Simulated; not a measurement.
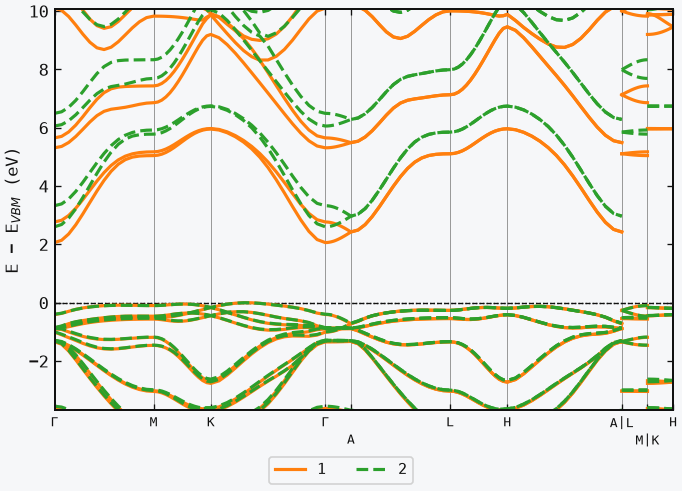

Band structures of SnO2, space group P6_3/mmc (No. 194), 6 atoms in the cell (a = 3.231 Å, c = 10.791 Å (hexagonal axes)), by two methods on the same cell. Each is counted from its own valence-band top.

> Which curve is which? The methods: PBEsol, r2SCAN.

1 is PBEsol; 2 is r2SCAN. PBEsol gives a gap of 2.06 eV along the path and r2SCAN gives a gap of 2.60 eV along the path.

Settings. PBEsol: built-in PAW, no spin polarisation, no spin-orbit coupling, 7×7×3 k mesh, 420 eV cutoff, Fermi-Dirac smearing of 0.05 eV. r2SCAN: built-in PAW, no spin polarisation, no spin-orbit coupling, 9×9×3 k mesh, 500 eV cutoff, Fermi-Dirac smearing of 0.05 eV.

Bands are joined in order of energy. The cell is at −6 GPa in r2SCAN and −4 GPa in PBEsol. The PAW data sets were made with another functional. LDA, GGA and most meta-GGA functionals understate gaps. The usual form of SnO2 is rutile.

Wall-clock times with 6 atoms in the input: r2SCAN band structure, 16 s on 2 threads of Arm Neoverse V2; PBEsol band structure, 18 s on 2 threads of Intel Xeon at 2.5 GHz (Skylake/Cascade Lake). Each time covers all that its run computed. The hosts were shared, and the program was a development build.
